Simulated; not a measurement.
The calculation's input:

```
crystal:
  lattice:
    - [0.0, -10.9455796992, 0.0]
    - [9.4791500786, 5.4727898496, 0.0]
    - [0.0, 0.0, 16.939467204]
  atoms:
    - { symbol: V, position: [0.6670871222, 0.1686586246, -0.0011864344], spin: 2.0 }
    - { symbol: W, position: [0.3336058369, 1.0004913301, -0.0002620946] }
    - { symbol: W, position: [0.5001292996, 0.3333420371, -0.0002486893] }
    - { symbol: W, position: [0.1665589842, 0.166860808, -0.0003040135] }
    - { symbol: W, position: [0.8330270343, 0.0001759019, -0.0002565493] }
    - { symbol: W, position: [0.6665979531, 0.6669399136, -0.0002491593] }
    - { symbol: W, position: [0.3335044755, 0.5002473166, -0.0002492978] }
    - { symbol: W, position: [-0.0001809549, 0.3336712715, -0.0002550839] }
    - { symbol: W, position: [0.500355557, 0.8338716474, -0.0003188378] }
    - { symbol: W, position: [0.1667478476, 0.66688359, -0.0002688104] }
    - { symbol: W, position: [0.8333057209, 0.4999140354, -0.000194962] }
    - { symbol: W, position: [-2.36347e-05, 0.833734696, -0.0002665288] }
    - { symbol: S, position: [0.8309346023, 0.3317344797, 0.9078748774] }
    - { symbol: S, position: [0.5055496844, 0.165391654, 0.9086666831] }
    - { symbol: S, position: [0.6667396309, 0.4999921294, 0.9067128047] }
    - { symbol: S, position: [0.3335642825, 0.3333840917, 0.9065838556] }
    - { symbol: S, position: [-0.0003932417, 0.1669608918, 0.9066952179] }
    - { symbol: S, position: [0.8331192835, 0.8337806057, 0.9065532124] }
    - { symbol: S, position: [0.5002083071, 0.6672776465, 0.9065186095] }
    - { symbol: S, position: [0.1664312933, 0.5001117474, 0.9065922121] }
    - { symbol: S, position: [0.6651087971, 0.0049306946, 0.9082614102] }
    - { symbol: S, position: [0.3336742749, 0.8339228705, 0.9066796286] }
    - { symbol: S, position: [-0.0002046669, 0.6665768888, 0.906671664] }
    - { symbol: S, position: [0.1670154407, 0.0004535277, 0.9065529177] }
    - { symbol: S, position: [0.8262310332, 0.3260777865, 0.0919757603] }
    - { symbol: S, position: [0.504008108, 0.1671388709, 0.0904095272] }
    - { symbol: S, position: [0.6666446373, 0.4999617266, 0.0928155808] }
    - { symbol: S, position: [0.333548195, 0.3333721945, 0.0928773419] }
    - { symbol: S, position: [-0.0003580814, 0.1669073256, 0.0927639628] }
    - { symbol: S, position: [0.8331488049, 0.8338183585, 0.0929278213] }
    - { symbol: S, position: [0.5002222686, 0.6673487801, 0.0929458196] }
    - { symbol: S, position: [0.1665212417, 0.5001487238, 0.0929155435] }
    - { symbol: S, position: [0.6683296807, 0.0072292612, 0.0890144218] }
    - { symbol: S, position: [0.3337537075, 0.8339461828, 0.0927254405] }
    - { symbol: S, position: [-9.54999e-05, 0.6667158817, 0.0928822298] }
    - { symbol: S, position: [0.166980027, 0.0004617606, 0.0928842479] }
  host:
    lattice:
      - [3.1597166929, 0.0, 0.0]
      - [-1.5798583464, 2.7363949248, 0.0]
      - [0.0, 0.0, 16.939467204]
    atoms:
      - { symbol: W, position: [0.3333333333, 0.6666666667, 0.0] }
      - { symbol: S, position: [0.6666666667, 0.3333333333, 0.9069626206] }
      - { symbol: S, position: [0.6666666667, 0.3333333333, 0.0930373794] }
total_charge: 1
basis:
  ecutwfc: 420
  xc_grid: 2
kpoints:
  mp_grid: { grid: [2, 2, 2], shift: [0.0, 0.0, 0.0] }
hamiltonian:
  xc: pbe
  dispersion: d3bj
scf:
  occupations: { method: gaussian, width: 0.01 }
output:
  forces: true
  stress: false
  eigenvalues: true
  populations: true
  charged_corrections:
    defect_position: [0.66666667, 0.16666667, 0.0]
    epsilon: [[5.6102, 0.0, 0.0], [0.0, 5.6102, 0.0], [0.0, 0.0, 1.4325]]
  write_density: true
  write_potential: true
  elf: true
  volumetric_format: npy
magnetization:
  spin_polarized: true
relax:
  adjacent_minimum: "off"
  f_tol: 0.025
  max_steps: 45
```

Launched as:

```sh
dft run input.yaml --threads 4 --pin off --max-ram 10240MiB --backend cpu --events-out ev --progress --plain --runs-dir out
```

The fields are those of the run's last geometry, not of the input's.

Spin-polarised.

Level of theory: DFT PBE+D3(BJ), scalar-relativistic, plane waves, PAW.

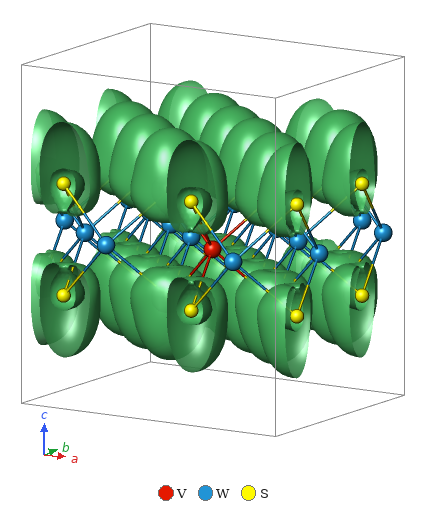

VW11S24 (cell charge +1, with a compensating background) (cell with a defect). Isosurface of the ELF at 0.7 (green), seen slightly off an axis. Only the valence region is drawn (cores and ρ < 0.01 e/Å³ removed). Sticks mark near contacts.

In a PAW calculation such maps are meaningful between the atoms, not at the nuclei.

> Identify the bonds, lone pairs and shells in this picture.

The ELF exceeds this value in 24 regions wrapped around S (the valence shell of each), counted in one cell of 36 atoms. Counts are for one cell; the picture repeats the cell along the surface. Along the contacts the grid gives the following. V–S (2.37 Å): the ELF peaks at about 0.85 in the valence shell of S, 0.8 Å from its nucleus, and is about 0.55 at the midpoint. W–S (2.40 Å): the ELF peaks at about 0.85 in the valence shell of S, 0.8 Å from its nucleus, and is about 0.50 at the midpoint.

Time and hardware: the PBE+D3(BJ) relaxation behind this (36 atoms in its input) took 4.1 min on 4 threads of AMD EPYC 9R45 (Zen 5), with a peak memory of 8.2 GiB. The machine was shared, and the program was a development build.
